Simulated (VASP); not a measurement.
# A series of single points on HfN

System: HfN (2 atoms in the cell).
Method: Kohn-Sham DFT of a periodic cell, PBEsol, VASP PAW PBE potentials, recommended, no spin polarisation (VASP 6.6.1).

The 7 runs differ only in the geometry, by an even scaling of the cell at fixed fractional positions. The structure derives from a Materials Project entry.

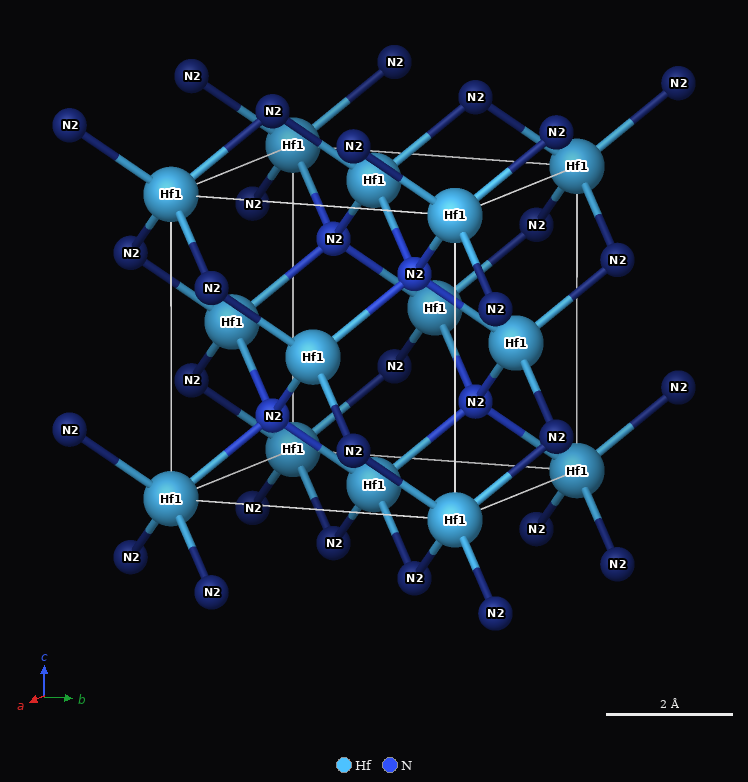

Figure 1. The structure of run 4 (ball-and-stick view of the cell 4 times as large as that of the calculation, set on its symmetry axes, seen slightly off an axis; neighbours outside the cell are drawn fainter; atoms are numbered from 1 in the order of the input).

### INCAR of run 4
```
PREC = Accurate ; ENCUT = 520
EDIFF = 1E-7 ; ISMEAR = -1
SIGMA = 0.05 ; LREAL = F
LASPH = T ; NELM = 60
ALGO = Normal ; ISIF = 2
LWAVE = F ; LCHARG = T
GGA = PS ; LELF = T
LVHAR = T ; NBANDS = 14
```

### KPOINTS of run 4
```
Automatic mesh
0
Gamma
  9 9 9
```

### POSCAR of run 4
```
HfN
1.0
    0.0000000000      2.4548220000      2.4548220000
    2.4548220000      0.0000000000      2.4548220000
    2.4548220000      2.4548220000      0.0000000000
Hf N
1 1
Direct
    0.0000000000      0.0000000000      0.0000000000
    0.2500000000      0.2500000000      0.2500000000
```

Command:
```bash
cat potpaw_PBE.64/Hf_pv/POTCAR potpaw_PBE.64/N/POTCAR > POTCAR
mpirun -np 1 vasp_std > vasp.out
```

Lattice vectors (Å) and fractional positions of run 4:
```
   0.000000    2.454822    2.454822
   2.454822    0.000000    2.454822
   2.454822    2.454822    0.000000
Hf  0.000000  0.000000  0.000000
N   0.250000  0.250000  0.250000
```

Run 6 has the same physical settings and fractional positions; its lattice vectors (Å) are:
```
   0.000000    2.487126    2.487126
   2.487126    0.000000    2.487126
   2.487126    2.487126    0.000000
```

### Results, with one run withheld

```tsv
run	volume per atom (Å³)	free energy per atom, from the lowest run given (meV)	pressure (GPa)
1	13.906	8.79	6.96
2	14.201	0.23	2.20
3	14.497	0.00	−2.06
4	14.793	7.26	−5.91
5	15.089	21.28	−9.39
6	15.385	?	?
7	15.681	67.01	−15.33
```

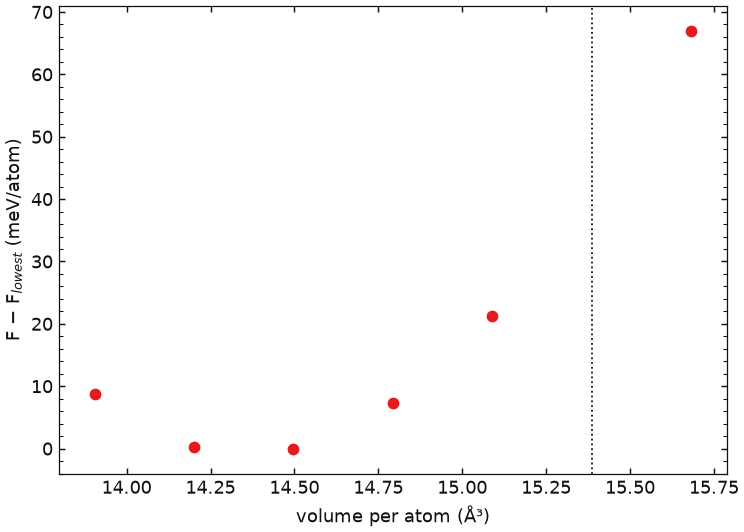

Figure 2. Free energy per atom of the runs given; the dotted line marks run 6.

Fit the runs given and predict run 6.

A cubic polynomial in V^(−2/3) (the Birch–Murnaghan form), fitted to the 6 runs given, misses them by at most 0.01 meV per atom. With x = V^(−2/3) − 0.16683 Å⁻², it reads F = 3.5203 − 3576.1 x + 7.2667e+05 x² + 2.3082e+05 x³ (meV per atom). At run 6 it gives 41.40 meV per atom, and the run itself gives 41.41. The slope of the fit gives a pressure −dF/dV of −12.43 GPa there, and the run prints −12.52 GPa. The two needn't agree exactly: the fit is approximate, and the printed stress carries an error of its own. The fit has its minimum at 14.357 Å³ per atom, where V d²F/dV² gives 207 GPa: the bulk modulus at this level, since symmetry fixes the shape and the positions.

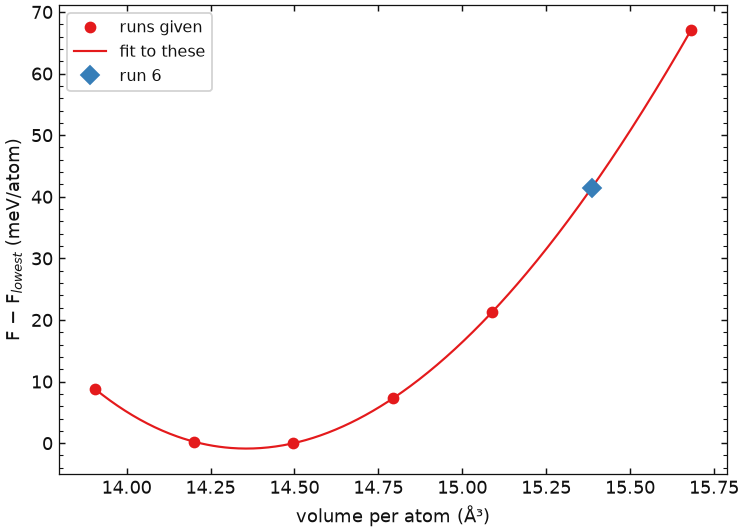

Figure 3. The fit and the withheld run.

### OSZICAR and lines of OUTCAR (run 6)
```
N       E                     dE             d eps       ncg     rms          rms(c)
DAV:   1     0.426796348755E+02    0.42680E+02   -0.75919E+03   988   0.968E+02
DAV:   2    -0.228211661198E+02   -0.65501E+02   -0.61167E+02  1336   0.234E+02
DAV:   3    -0.255102358577E+02   -0.26891E+01   -0.26794E+01  1160   0.391E+01
DAV:   4    -0.255259009228E+02   -0.15665E-01   -0.15664E-01  1178   0.360E+00
DAV:   5    -0.255260652832E+02   -0.16436E-03   -0.16436E-03  1136   0.325E-01    0.508E+01
DAV:   6    -0.223688370741E+02    0.31572E+01   -0.12207E+01  1082   0.234E+01    0.374E+01
DAV:   7    -0.222195470406E+02    0.14929E+00   -0.72891E-01  1046   0.741E+00    0.241E+01
DAV:   8    -0.221973861107E+02    0.22161E-01   -0.14320E-01  1148   0.325E+00    0.661E+00
DAV:   9    -0.221873345489E+02    0.10052E-01   -0.26536E-02  1082   0.122E+00    0.173E+00
DAV:  10    -0.221871959013E+02    0.13865E-03   -0.17919E-03  1214   0.369E-01    0.356E-01
DAV:  11    -0.221871439944E+02    0.51907E-04   -0.14914E-04  1088   0.110E-01    0.844E-02
DAV:  12    -0.221871422498E+02    0.17446E-05   -0.21233E-05  1316   0.352E-02    0.246E-02
DAV:  13    -0.221871421588E+02    0.91074E-07   -0.90944E-07  1076   0.868E-03
   1 F= -.22187142E+02 E0= -.22184068E+02  d E =-.614765E-02
[... from OUTCAR:]
  free energy    TOTEN  =       -22.18714216 eV
  energy without entropy =      -22.18099451  energy(sigma->0) =      -22.18406833
 E-fermi :   5.2802     XC(G=0): -11.2122     alpha+bet :-11.4958
  free  energy   TOTEN  =       -22.1871421588 eV
  energy  without entropy=      -22.1809945059  energy(sigma->0) =      -22.18406833
```

Notes: Spin–orbit coupling is left out, which matters for Hf. The cell holds an odd number of electrons but the run has no spin polarisation.

Wall time of the runs with 2 atoms in the input: PBEsol equation of state (6 runs), 15 to 16 s each; PBEsol single point, 16 s. They ran on one MPI rank of Intel Xeon Platinum 8259CL (Skylake/Cascade Lake). This isn't a like-for-like benchmark. The hosts were shared with other jobs, which can slow a run.
